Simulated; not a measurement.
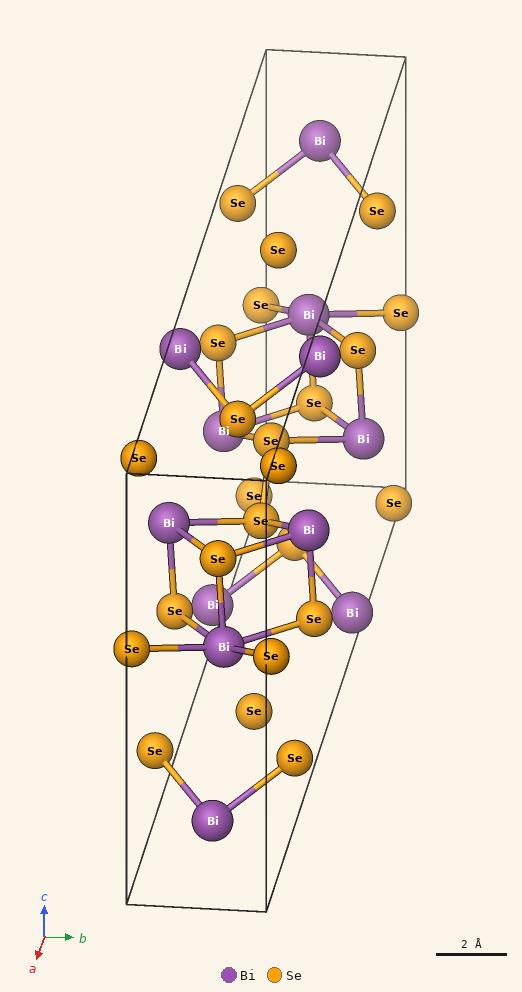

The figure gives a ball-and-stick picture of the atoms, viewed along [111]. The lines enclose the conventional unit cell; boundary atoms appear with their images.

The cell is given by a = 16.861 Å, b = 4.233 Å, c = 12.646 Å, α = 90.00°, β = 127.31°, γ = 90.00°.

The composition is BiSe2.

What kind of lattice is this?

Base-centred monoclinic.

What is the coordination of Bi?

Five Se in a distorted square pyramidal arrangement at about 2.7 to 3.0 Å.

Is the bonded network molecular, chain-like, layered or three-dimensional?

The contacts within bonding distance build BiSe2 layers parallel to (001).

It goes back to a structure listed in the Materials Project. Earlier steps of the study may have refined or changed the cell and positions. A calculation with the program used it as input.

The run behind this (12 atoms in its input, 3 SCF iterations) took 3.2 min on 4 threads of Intel Xeon at 2.7 GHz, with a peak memory of 2.4 GiB. The host was shared with other jobs. The program was a development build.
